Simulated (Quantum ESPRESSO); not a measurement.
System: SnO₂, space group R-3m, 3 atoms in the primitive cell.

```cif
data_structure
_symmetry_space_group_name_H-M 'P 1'
_symmetry_Int_Tables_number 1
_cell_length_a 5.1510
_cell_length_b 5.1510
_cell_length_c 5.1510
_cell_angle_alpha 36.594
_cell_angle_beta 36.594
_cell_angle_gamma 36.594
_cell_volume 43.49
loop_
_atom_site_label
_atom_site_type_symbol
_atom_site_fract_x
_atom_site_fract_y
_atom_site_fract_z
_atom_site_occupancy
Sn1 Sn 0.50000 0.50000 0.50000 1
O1 O 0.76283 0.76283 0.76283 1
O2 O 0.23717 0.23717 0.23717 1
```

Level of theory: PBEsol, GBRV 1.5 PBEsol, no spin polarisation, no spin-orbit coupling, 10×10×10 k mesh, 925 eV cutoff; code Quantum ESPRESSO.

What does the calculation give for the electronic structure? The path is Γ–L–B1|B–Z–Γ–X|Q–F|P1–Z|L–P.

The material is gapped. The gap along this path is 1.86 eV and indirect, from the valence-band top between Γ and X to the conduction-band bottom at Γ; the smallest direct gap is 1.97 eV, at Γ. The direct gaps are 3.98 eV at Z, 5.80 eV at L and 1.97 eV at Γ.

LDA, GGA and most meta-GGA functionals understate gaps. The cell is at −5 GPa in this functional. The usual form of SnO2 is rutile. In reduced coordinates of the cell that was run, L is (0.5, 0, 0), B1 is (0.5, 0.192, −0.192), B is (0.808, 0.5, 0.192), Z is (0.5, 0.5, 0.5), X is (0.346, 0, −0.346), Q is (0.654, 0.346, 0), F is (0.5, 0.5, 0), P1 is (0.654, 0.654, 0.192) and P is (0.808, 0.346, 0.346).

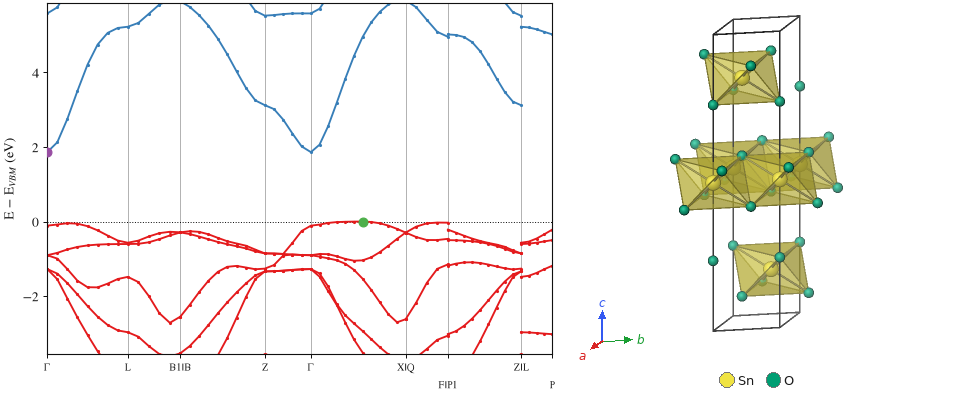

Band structure, beside the structure. Energies are counted from the top of the valence band.

Time and hardware: a run of the PBEsol band structure behind this (3 atoms in its input) took 2.3 min of wall time on 2 MPI ranks of Intel Xeon Platinum 8488C (Sapphire Rapids). The host was shared with other jobs, which can slow a run. The version of Quantum ESPRESSO was 7.5.
